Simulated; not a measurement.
# Calculations on Bi2Se3

Part 1: Relaxation

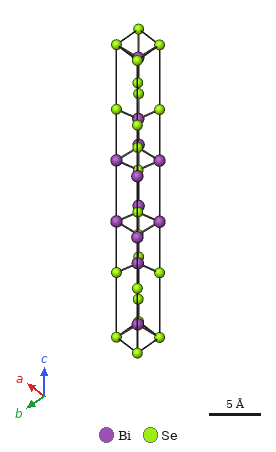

This is the input geometry for a relaxation of a crystal of Bi2Se3 (set up in R-3m). The picture is a ball-and-stick view of the conventional cell (3 times the calculation's cell), seen from a free direction. Lengths and directions refer to the drawn axes.

Case: volume × 1.03, shape and atoms relaxed.

Computed with DFT PBE, scalar-relativistic, plane waves, PAW.

Input
```yaml
crystal:
  lattice:
    - [2.1143871062, 1.2207419649, 10.5373436207]
    - [-2.1143871062, 1.2207419649, 10.5373436207]
    - [0.0, -2.4414839299, 10.5373436207]
  atoms:
    - { symbol: Bi, position: [0.3955941724, 0.3955941724, 0.3955941724] }
    - { symbol: Bi, position: [0.6044058276, 0.6044058276, 0.6044058276] }
    - { symbol: Se, position: [0.0, 0.0, 0.0] }
    - { symbol: Se, position: [0.2210304536, 0.2210304536, 0.2210304536] }
    - { symbol: Se, position: [0.7789695464, 0.7789695464, 0.7789695464] }
basis:
  ecutwfc: 420
kpoints:
  mp_grid: { grid: [6, 6, 6] }
hamiltonian:
  xc: pbe
scf:
  occupations: { method: gaussian, width: 0.02 }
output:
  forces: true
  stress: true
  eigenvalues: true
  write_density: true
  write_potential: true
  elf: true
  volumetric_format: npy
relax:
  adjacent_minimum: "off"
  f_tol: 0.01
  max_steps: 30
  cell: { stress_tol: 0.1, fix: [volume] }
```

Command:
```bash
dft run input.yaml --threads 2 --pin off --max-ram 5120MiB --backend cpu --events-out ev --progress --plain --runs-dir out
```

What does the optimiser find from here?

Answer. The energy falls by 20.6 meV per cell of the calculation in 3 accepted moves (5 points after the start). The largest force component goes from 0.23 to 0.0033 eV/Å. The pressure goes from −1.44 to −0.09 GPa. The line search rejected the trial step at point 1 of the run, counted from 0. At 1 point the geometry stayed and the basis and grid were re-selected for the new cell (energy shift of less than 0.05 meV per cell of the calculation at most each time). The largest moves relative to the cell, 0.10 Å, are those of Se4 and Se5. Se4 goes along +c. Largest moves by element: Se 0.10 Å, Bi 0.06 Å. The drawn cell changes at constant volume: a = b 4.229 → 4.188 Å (−1.0 %), c 31.612 → 32.231 Å (+2.0 %). Some distances before and after: Bi1–Se3 3.136 → 3.107 Å, Bi1–Se5 2.909 → 2.881 Å. The space group stays R-3m (No. 166).

After the run, drawn alike:

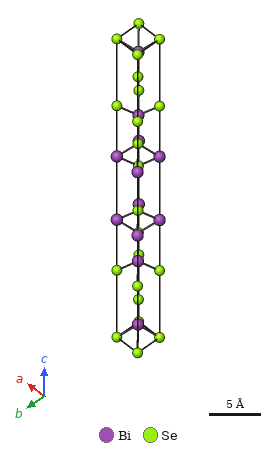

Part 2: Relaxation

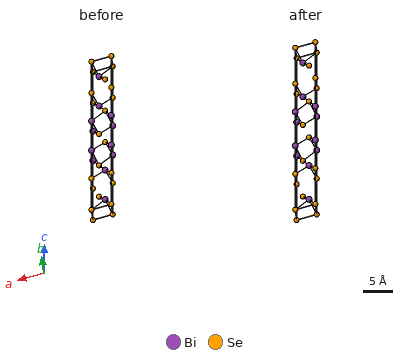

The structure of a crystal of Bi$_{2}$Se$_{3}$ (set up in R-3m) before (left) and after (right) a relaxation, at one scale.

A ball-and-stick model of the conventional cell (3 times the calculation's cell), seen from a free direction. Lengths and directions refer to the drawn axes.

All numbers below come from an electronic-structure code, DFT PBE, scalar-relativistic, plane waves, PAW.

Input file:
```yaml
crystal:
  lattice:
    - [2.0715, 1.1959810826, 9.5453333333]
    - [-2.0715, 1.1959810826, 9.5453333333]
    - [0.0, -2.3919621653, 9.5453333333]
  atoms:
    - { symbol: Bi, position: [0.4008, 0.4008, 0.4008] }
    - { symbol: Bi, position: [0.5992, 0.5992, 0.5992] }
    - { symbol: Se, position: [0.0, 0.0, 0.0] }
    - { symbol: Se, position: [0.2117, 0.2117, 0.2117] }
    - { symbol: Se, position: [0.7883, 0.7883, 0.7883] }
basis:
  ecutwfc: 420
kpoints:
  mp_grid: { grid: [12, 12, 12] }
hamiltonian:
  xc: pbe
scf:
  occupations: { method: gaussian, width: 0.01 }
output:
  forces: true
  stress: true
  eigenvalues: true
relax:
  adjacent_minimum: "off"
  f_tol: 0.005
  max_steps: 80
  cell: { stress_tol: 0.05 }
```

Run as
```bash
dft run input.yaml --threads 2 --pin off --max-ram 5120MiB --backend cpu --events-out ev --progress --plain --runs-dir out
```

> Summarise the run.

The largest moves relative to the cell, 0.30 Å, are those of Se4 and Se5. Se5 goes along −c. Largest moves by element: Se 0.30 Å, Bi 0.16 Å. Cell: a = b 4.143 → 4.190 Å (+1.1 %), c 28.636 → 31.301 Å (+9.3 %). Volume +11.8 %. Among the contacts that change: Bi1–Se3 3.075 → 3.108 Å, Bi1–Se5 2.851 → 2.879 Å. The space group stays R-3m (No. 166). Over 7 accepted moves (8 points after the start) the energy falls by 16.7 meV per atom. The largest force component goes from 0.16 to 0.0004 eV/Å. The pressure goes from 2.55 to 0.01 GPa. The SCF was repeated once at an unchanged geometry on a basis and grid sized afresh for the cell, which shifted the energy by 0.5 meV per atom at most.

Part 3: A change

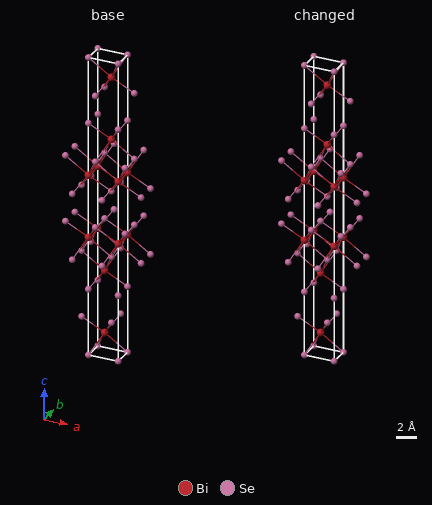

Left: solid Bi2Se3 (set up in R-3m). Right: the same structure after one change, at the same scale. A ball-and-stick model of the conventional cell (3 times the calculation's cell), seen slightly off an axis. Lengths and directions refer to the drawn axes.

These are results of DFT PBE, scalar-relativistic, plane waves, PAW, not measurements. (plane-wave cutoff 420 eV; k-point mesh 6 × 6 × 6; occupations gaussian; smearing width 0.02 eV; no spin polarisation)

What was changed?

The volume is changed by −3.0 %. The cell's shape and the atoms are relaxed at that volume.

How do the computed properties respond?

The volume changes by −3.0 %, with a = b 4.187 → 4.180 Å (−0.2 %), c 31.302 → 30.474 Å (−2.6 %). The largest moves relative to the cell, 0.097 Å, are those of Se atoms. By element the largest moves are Se 0.097 Å, Bi 0.051 Å. Some distances before and after: Bi–Se 3.105 → 3.101 Å. The space group stays R-3m (No. 166). The energy changes by less than 1 meV per atom. The pressure goes from 0.0 to 0.2 GPa.

One of the runs behind this, the PBE single point (5 atoms in its input), needed 22 s on 2 threads of AMD EPYC 9R45 (Zen 5), with a peak memory of 0.8 GiB. The host was shared, so the time is rough. The program was a development build.
